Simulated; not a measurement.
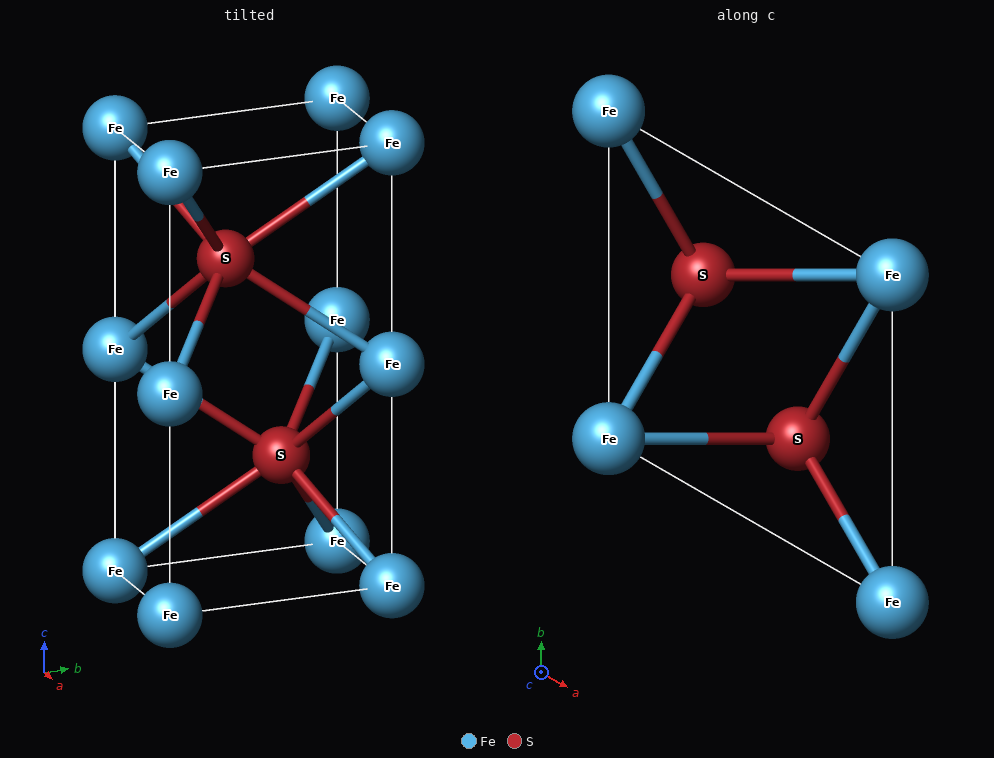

The structure above is drawn in ball-and-stick style and viewed slightly off an axis and along the c axis. One conventional unit cell is framed, with atoms on its boundary repeated. Cell: a = 3.33 Å, b = 3.33 Å, c = 5.09 Å, α = 90.00°, β = 90.00°, γ = 120.00°.

It goes back to a structure as deposited in the Crystallography Open Database. Earlier steps of the study may have refined or changed the cell and positions. A calculation with the program used it as input.

Q: What can be read from this drawing?

A: Formula: FeS. It belongs to space group P6_3/mmc (No. 194) and has a primitive hexagonal lattice. The structure type is nickel arsenide (NiAs) type. One cell contains 2 Fe, 2 S, 4 atoms in all. Fe is surrounded by six S in an octahedral arrangement at about 2.3 Å. Around each S lie six Fe in a distorted trigonal prismatic arrangement at about 2.3 Å. Some metal-metal contacts may not be counted. The bonds build a three-dimensional framework.

Results below were computed with DFT PBE, scalar-relativistic, plane waves, PAW; the settings were 420 eV cutoff, 15×15×8 k-mesh, Gaussian smearing of 0.1 eV, no spin polarisation (a spin-restricted run, not always the ground state).

Q: What is the band gap, if any?

A: No gap: in this calculation bands cross the Fermi level.

Q: What are the atomic charges by Bader's partition?

A: Fe +0.69 e; S -0.69 e.

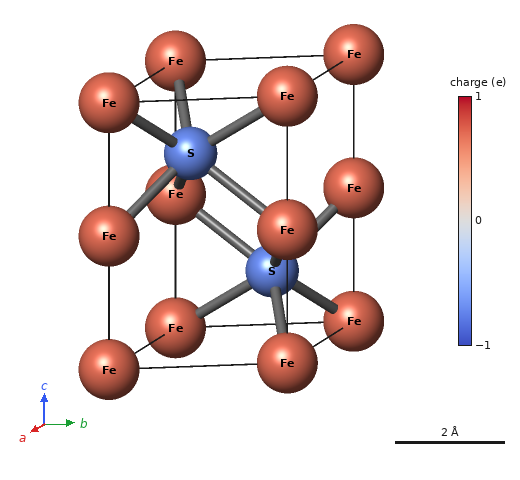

The atoms coloured by those charges. The run's cell of 4 atoms is drawn.

Q: Do the forces and the stress vanish for this geometry?

A: Yes. All forces vanish to within 0.01 eV/Å. The pressure is 0.0 GPa, close to zero.

Timing: the PBE single point behind this (4 atoms in its input) took 53 s of wall time on one thread of Arm Neoverse V2. Command: `dft run input.yaml --threads 1 --pin off --max-ram 2560MiB --backend cpu --events-out ev --progress --plain --runs-dir out`. The host was shared, and the program was a development build.
